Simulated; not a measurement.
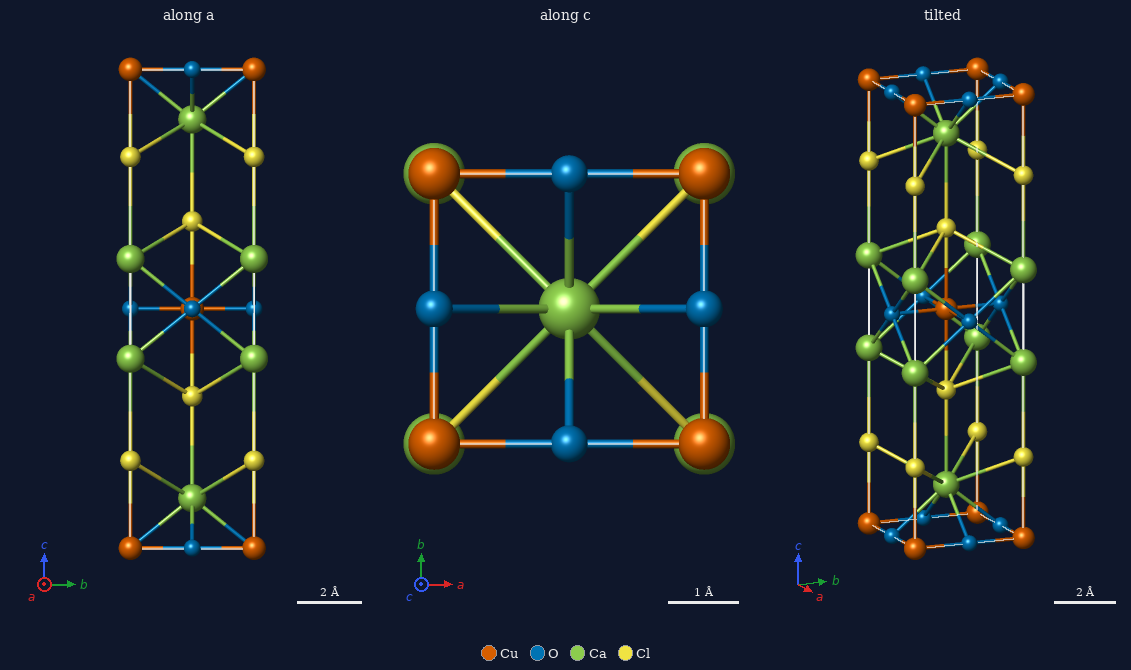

An orthographic ball-and-stick view of the structure, along the a axis, along the c axis and slightly off an axis. The conventional unit cell is drawn as a box.

Unit-cell dimensions: a = 3.866 Å, b = 3.866 Å, c = 14.975 Å, α = 90.00°, β = 90.00°, γ = 90.00°.

Bonding distances used: Ca–Cl up to 3.61 Å, Ca–O up to 3.13 Å, Cl–Cu up to 3.04 Å, Cu–O up to 2.44 Å (cut-off distances).

What ratio of elements does the structure have?

Ca$_{2}$CuCl$_{2}$O$_{2}$. The cell holds 4 Ca, 2 Cu, 4 Cl, 4 O, counting shared atoms by their share.

What lattice type does the structure have?

Body-centred tetragonal.

Describe the bonded network.

With all bonds counted the structure is a three-dimensional framework. Leaving out the bonds to Ca, what remains is CuCl2O2 layers parallel to (001).

Starting structure: a structure as deposited in the Crystallography Open Database. Earlier steps of the study may have refined or changed the cell and positions. A calculation with the program used it as input.

Run time: the run behind this (7 atoms in its input) took 28 s on 2 threads (processor not recorded). The program was a development build.
